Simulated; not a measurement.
Consider this structure.

```cif
data_structure
_symmetry_space_group_name_H-M 'P 1'
_symmetry_Int_Tables_number 1
_cell_length_a 3.4003
_cell_length_b 4.8624
_cell_length_c 4.7820
_cell_angle_alpha 90.000
_cell_angle_beta 90.000
_cell_angle_gamma 90.000
_cell_volume 79.06
loop_
_atom_site_label
_atom_site_type_symbol
_atom_site_fract_x
_atom_site_fract_y
_atom_site_fract_z
_atom_site_occupancy
Li1 Li 0.00000 0.00000 0.00000 1
Mg1 Mg 0.50000 0.00000 0.50000 1
Li2 Li 0.50000 0.50000 0.00000 1
Mg2 Mg 0.00000 0.50000 0.50000 1
```

> Work out the structure from the coordinates.

The structure is one of LiMg. It is base-centred orthorhombic, space group Cmmm (No. 65). It has 4 atoms to the cell (2 Li, 2 Mg). The Li atoms are each bonded to four Mg and four Li in a cubic arrangement (2.93 Å to Mg, 2.97 Å to Li). Mg is surrounded by four Li and four Mg in a cubic arrangement (2.93 Å to Li, 2.97 Å to Mg). The bonds build a three-dimensional framework.

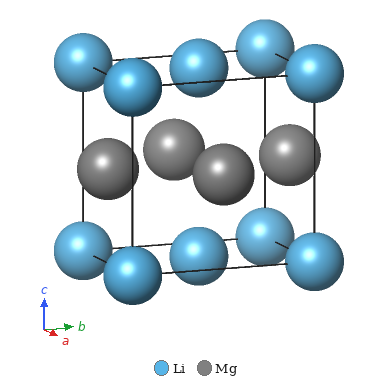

We look at a spheres-only model of the crystal slightly off an axis. The edges of the conventional unit cell are marked. Colours: lithium blue, magnesium grey.

It goes back to a structure listed in the Materials Project. Earlier steps of the study may have refined or changed the cell and positions. A calculation with the program used it as input.

Cost: the LDA phonon run behind this needed 22 s on one thread (processor not recorded). The program was a development build.
